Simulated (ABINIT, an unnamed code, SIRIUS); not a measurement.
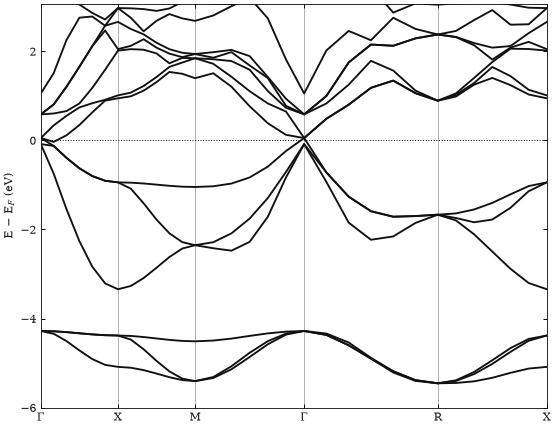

Band structure. Energies are counted from the Fermi level. The path has few k points, so lines between them are rough.

> Which of these calculations gave it?
A. cubic antiperovskite-type Ca3PbO, space group Pm-3m (No. 221), 5 atoms in the cell (cubic a = 4.847 Å); LDA
B. zincblende MnS, space group F-43m (No. 216), 2 atoms in the primitive cell (cubic a = 4.947 Å); LDA
C. CdI2-type MgBr2, space group P-3m1, 3 atoms in the cell (a = 3.810 Å, c = 6.260 Å (hexagonal axes)); PBEsol
D. rocksalt HgS, space group Fm-3m (No. 225), 2 atoms in the primitive cell (cubic a = 5.582 Å); PBEsol

A. A metal: bands cross the Fermi level along this path. At X the nearest levels lie 0.94 eV below and 0.94 eV above the Fermi level. A simple cubic lattice: the path Γ–X–M–Γ–R–X runs through the special points of its Brillouin zone.

unnamed code; LDA, all-electron LAPW, no spin polarisation, no spin-orbit coupling, 6×6×6 k mesh, Fermi-Dirac smearing of 0.05 eV.

Spin-orbit coupling is left out, which matters for Pb. The bands touch or lie closer than the smearing at an even electron count, and semilocal functionals can close small gaps, so the real material need not be a metal. The cell is at −4 GPa in this functional. Bands are joined in order of energy, so crossings between the computed points show as kinks or gaps.

Time and hardware: 4 timed runs behind this (inputs of 2 to 5 atoms), on 1 to 4 threads or MPI ranks of Intel Xeon 6975P-C (Granite Rapids) or Intel Xeon at 2.5 GHz (Skylake/Cascade Lake). For example: PBEsol band structure in SIRIUS, 21 s on 4 threads; LDA band structure in SIRIUS, 4.1 min on one thread. Each time covers all that its run computed. The hosts were shared with other jobs. The unnamed code was a development build.
